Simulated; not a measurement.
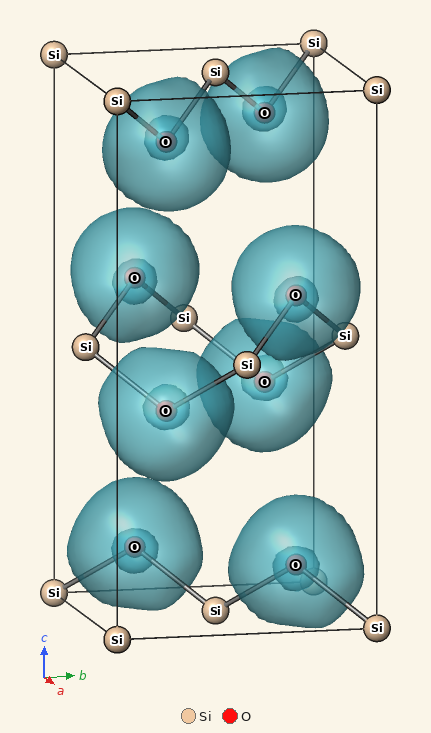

Figure. SiO$_{2}$. Isosurface of the electron localisation function at 0.65 (cyan), seen slightly off an axis. Core shells and regions of very low density are left out. Sticks mark near contacts.

Space group P4₂/nmc; a cell that goes back to a database of computed crystals (as listed there, or changed since), not necessarily the ambient phase.

The calculation used DFT r2SCAN, scalar-relativistic, plane waves, PAW.

Core electrons are frozen (PAW), and the valence fields are smoothed inside the atomic spheres.

Where are the electrons localised?

The surface consists of eight regions on O in which the atom's valence shell and bonds are merged, counted in one cell of 12 atoms. Regions shared between cells count once. Profiles from the grid: Si–O (1.64 Å): the ELF peaks at about 0.85 between the atoms; a polar covalent bond.

The r2SCAN cell relaxation behind this (12 atoms in its input) needed 25 s of wall time on 2 threads of Arm Neoverse V2, with a peak memory of 0.68 GiB. The host was shared, so the time is rough. The program was a development build.
